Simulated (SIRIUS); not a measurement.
**MgTe: 7 runs along one coordinate**

System: MgTe (Fm-3m, 2 atoms in the cell).
Method: Kohn-Sham DFT of a periodic cell, PBEsol, dojo-sr-pbesol-0.4.1-standard, no spin polarisation (SIRIUS 7.10.0).

The 7 runs differ only in the geometry, by an even scaling of the cell at fixed fractional positions. The structure derives from a Materials Project entry.

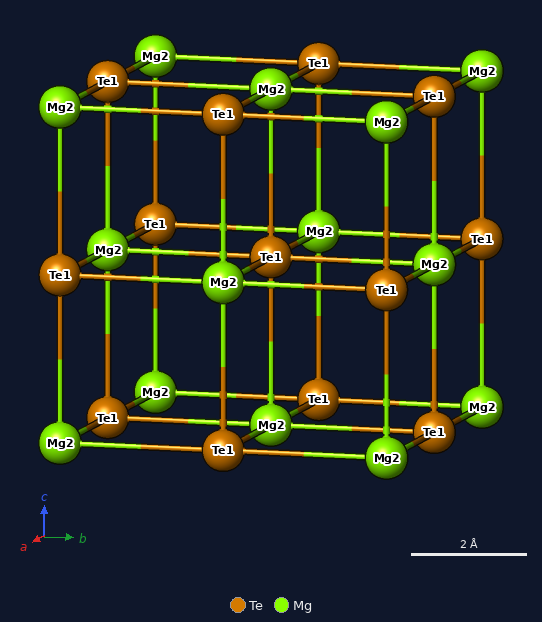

Figure 1. The structure of run 4 (ball-and-stick view of the cell 4 times as large as that of the calculation, set on its symmetry axes, seen slightly off an axis; atoms are numbered from 1 in the order of the input). An atom can appear more than once, as a periodic image.

### Input of run 4
```
{
  "control": {
    "processing_unit": "cpu",
    "verbosity": 2,
    "num_bands_to_print": 21,
    "print_forces": true,
    "print_stress": true
  },
  "parameters": {
    "electronic_structure_method": "pseudopotential",
    "xc_functionals": ["XC_GGA_X_PBE_SOL", "XC_GGA_C_PBE_SOL"],
    "gk_cutoff": 9.2,
    "pw_cutoff": 18.4,
    "ngridk": [8, 8, 8],
    "shiftk": [0, 0, 0],
    "smearing": "fermi_dirac",
    "smearing_width": 0.0018374661,
    "num_bands": 21,
    "num_mag_dims": 0,
    "num_dft_iter": 100,
    "energy_tol": 1e-08,
    "density_tol": 1e-06
  },
  "iterative_solver": {
    "type": "davidson",
    "min_tolerance": 1e-09,
    "tolerance_scale": [0.1, 0.25]
  },
  "mixer": {
    "type": "anderson",
    "beta": 0.7,
    "max_history": 8
  },
  "settings": {
    "tol_ne": 1e-10,
    "pseudo_grid_cutoff": 6.5
  },
  "unit_cell": {
    "lattice_vectors": [
      [0.0, 5.617012899947, 5.617012899947],
      [5.617012899947, 0.0, 5.617012899947],
      [5.617012899947, 5.617012899947, 0.0]
    ],
    "atom_coordinate_units": "lattice",
    "atom_types": ["Te", "Mg"],
    "atom_files": {
      "Mg": "Mg.json",
      "Te": "Te.json"
    },
    "atoms": {
      "Te": [
        [0.5, 0.5, 0.5]
      ],
      "Mg": [
        [0.0, 0.0, 0.0]
      ]
    }
  }
}
```

Command:
```bash
upf_to_json Mg.upf
upf_to_json Te.upf
OMP_NUM_THREADS=1 sirius.scf --input=sirius.json --output=out.json --task=0
```

Run 5 differs from it as follows:
```diff
-      [0.0, 5.617012899947, 5.617012899947],
-      [5.617012899947, 0.0, 5.617012899947],
-      [5.617012899947, 5.617012899947, 0.0]
+      [0.0, 5.654212744903, 5.654212744903],
+      [5.654212744903, 0.0, 5.654212744903],
+      [5.654212744903, 5.654212744903, 0.0]
```

### Results, with one run withheld

| run | volume per atom (Å³) | free energy per atom, from the lowest run given (meV) | pressure (GPa) | gap on the mesh (eV) |
| --- | --- | --- | --- | --- |
| 1 | 24.686 | 7.77 | 2.35 | 0.47 |
| 2 | 25.211 | 2.01 | 1.15 | 0.46 |
| 3 | 25.736 | 0.00 | 0.06 | 0.45 |
| 4 | 26.262 | 1.35 | −0.91 | 0.44 |
| 5 | 26.787 | ? | ? | ? |
| 6 | 27.312 | 12.81 | −2.57 | 0.42 |
| 7 | 27.837 | 22.35 | −3.28 | 0.41 |

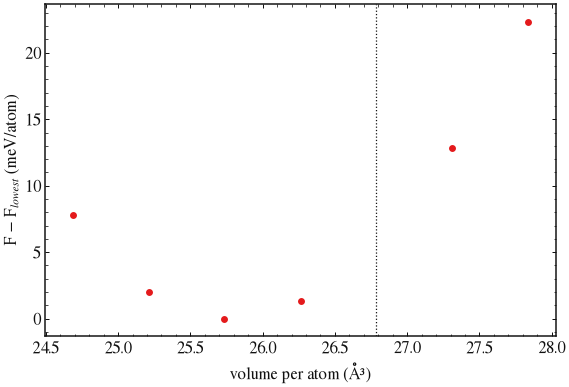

Figure 2. Free energy per atom of the runs given; the dotted line marks run 5.

Fit the runs given and predict run 5.

A cubic polynomial in V^(−2/3) (the Birch–Murnaghan form), fitted to the 6 runs given, misses them by under 0.01 meV per atom. With x = V^(−2/3) − 0.11355 Å⁻², it reads F = 0.73158 − 1430 x + 6.8545e+05 x² + 6.6829e+05 x³ (meV per atom). At run 5 it gives 5.72 meV per atom, and the run itself gives 5.72. The slope of the fit gives a pressure −dF/dV of −1.76 GPa there, and the run prints −1.78 GPa. The fit has its minimum at 25.779 Å³ per atom, where V d²F/dV² gives 49.9 GPa: the bulk modulus at this level, since symmetry fixes the shape and the positions. The gap on the mesh goes, without turning, from 0.47 eV in run 1 to 0.41 eV in run 7; run 5 has 0.43 eV. These are gaps of this functional on this mesh, which can miss the band edges; they aren't the measured gap.

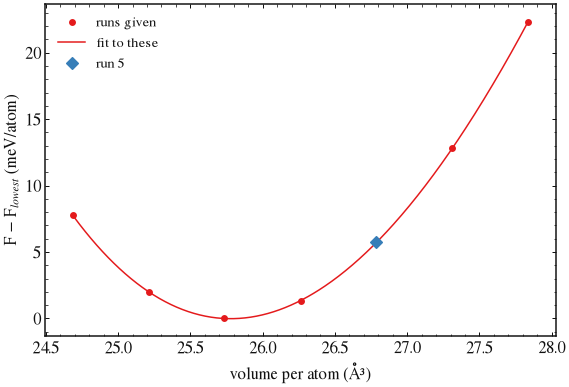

Figure 3. The fit and the withheld run.

### Some lines of the output (run 5)
```
[...]
[find] Free energy (E-TS)             :    -164.04542000 (Ha),    -328.09083999 (Ry)
[find] band gap (eV)                  :       0.42679969
[find] Efermi                         :       0.28470211
[find] Total energy                   :    -164.04541280 (Ha),    -328.09082560 (Ry)
[find] Free energy (E-TS)             :    -164.04542000 (Ha),    -328.09084000 (Ry)
[find] band gap (eV)                  :       0.42676039
[find] Efermi                         :       0.28470479
[find] Free energy (E-TS)             :    -164.04542000 (Ha),    -328.09084001 (Ry)
[find] band gap (eV)                  :       0.42671446
[find] Efermi                         :       0.28470563
[find] band gap (eV)                  :       0.42671825
[find] Efermi                         :       0.28470541
[find] band gap (eV)                  :       0.42671814
[find] Efermi                         :       0.28470544
```

Timing: 7 timed runs behind this (PBEsol single point; inputs of 2 atoms) took 41 to 58 s of wall time each (median 54 s), on one thread of Arm Neoverse V2. The hosts were shared with other jobs.
